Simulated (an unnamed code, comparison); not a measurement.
System: Bi₂Te₂Se (rhombohedral tetradymite-type), space group R-3m (No. 166).

Method: density functional and related methods for the ideal system with static nuclei, beside a published experiment (unnamed code).

The measurement: powder XRD, Rietveld refinement; powdered melt-grown single crystal.

Settings: LDA: 420 eV, k mesh 12×12×12, own relaxed cell; PBEsol: 420 eV, k mesh 9×9×9, own relaxed cell; r2SCAN: 500 eV, k mesh 9×9×9, own relaxed cell.

Predict the lattice constant c (R-3m, standard setting, hexagonal axes) by several levels of theory beside the measured value. The cases: LDA; PBEsol; r2SCAN.

The measured value is 29.94 Å. Nearest: PBEsol. From nearest to farthest: PBEsol 29.83 (−0.4 %); LDA 29.36 (−1.9 %); r2SCAN 31.80 (+6.2 %) (values in Å). The measurement lies within the span of the levels.

```
  source  lattice constant (Å)
     LDA                 29.36
  PBEsol                 29.83
  r2SCAN                 31.80
measured                 29.94
```

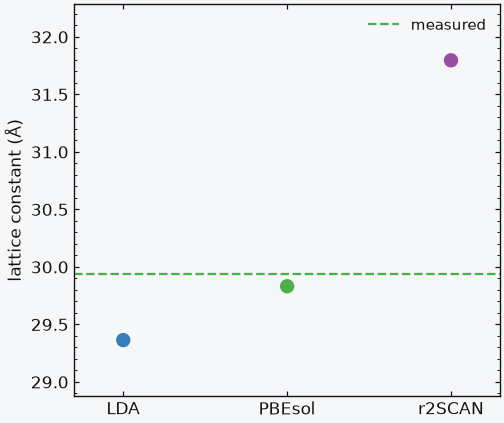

Note: about the measurement: powdered melt-grown crystal; measurement temperature not stated in the passage; about the measurement and the calculation: same hexagonal-axis lattice constant of the same phase, static cell against measured powder.

Notes kept with the whole set of runs made for this paper; some concern runs or levels that aren't shown here:
- The LDA run 'phonons' ended as timeout.
- The r2SCAN run 'phonons' ended as refused.
- Cells, moduli and phonons were computed without spin-orbit coupling.
- The levels differ in their occupations: smearing of 0.01 eV for LDA; smearing of 0.1 eV for PBEsol; fixed occupations for r2SCAN.
- Plain PBE (with or without D3, U or spin-orbit coupling) is not among the levels shown.

Time and hardware: 12 of the runs behind this (unnamed code) needed 2.8 s to 18 min of wall time each (median 81 s), on 1 to 4 threads of various AMD EPYC, Arm Neoverse and Intel Xeon processors. Of these: PBEsol single point (5 atoms), 2.8 s on 2 threads; LDA single point (5 atoms), 13 s on one thread; r2SCAN cell relaxation (2 runs, 5 atoms), 1.9 to 2.1 min each on 4 threads; PBEsol phonon run, 18 min on 2 threads. Each time covers all that its run computed. The hosts were shared, and the unnamed code was a development build.
